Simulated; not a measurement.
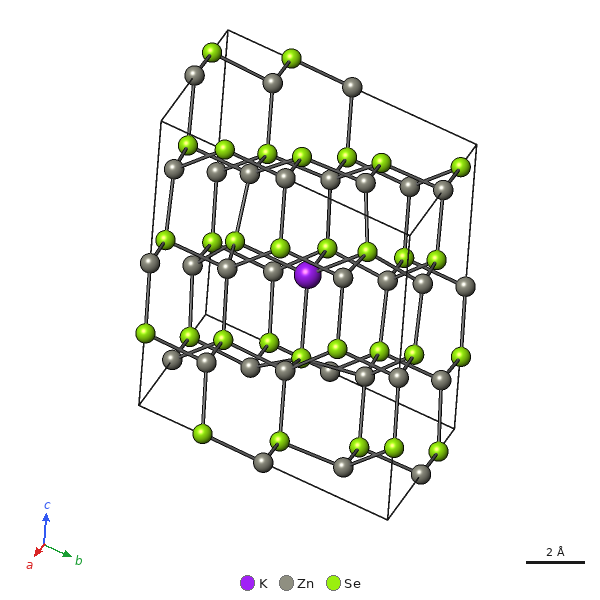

A ball-and-stick rendering, viewed slightly off an axis. One supercell is framed, with atoms on its boundary repeated. The host is ZnSe, in a cell of 32 sites, and the cell carries a charge of -1.

**Describe the defect.**

Potassium on a zinc site (a substitutional impurity). It is bonded to four Se in a tetrahedral arrangement at about 2.9 Å.

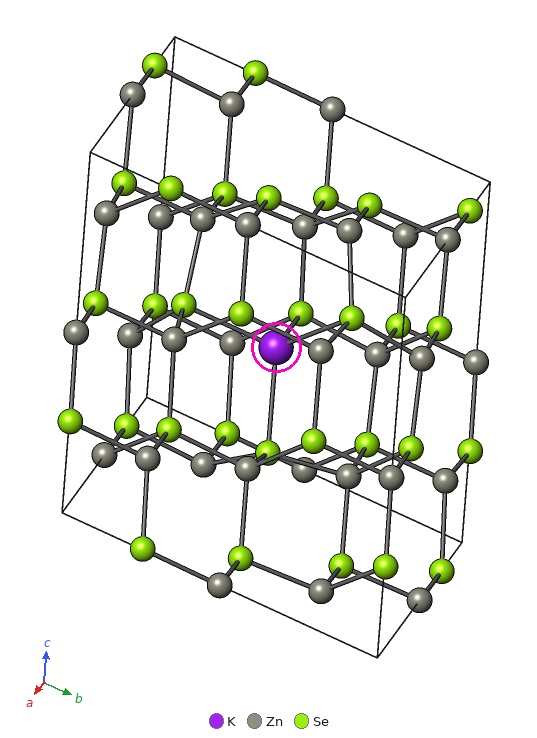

The same cell with a ring at the defect's site.

The atoms were relaxed in the host's cell with the program, DFT PBE, scalar-relativistic, plane waves, PAW.

Cost: the PBE relaxation behind this (32 atoms in its input) took 51 s of wall time on 8 threads of Arm Neoverse V1, with a peak memory of 2.3 GiB. The machine was shared, so the time is rough. The program was a development build.
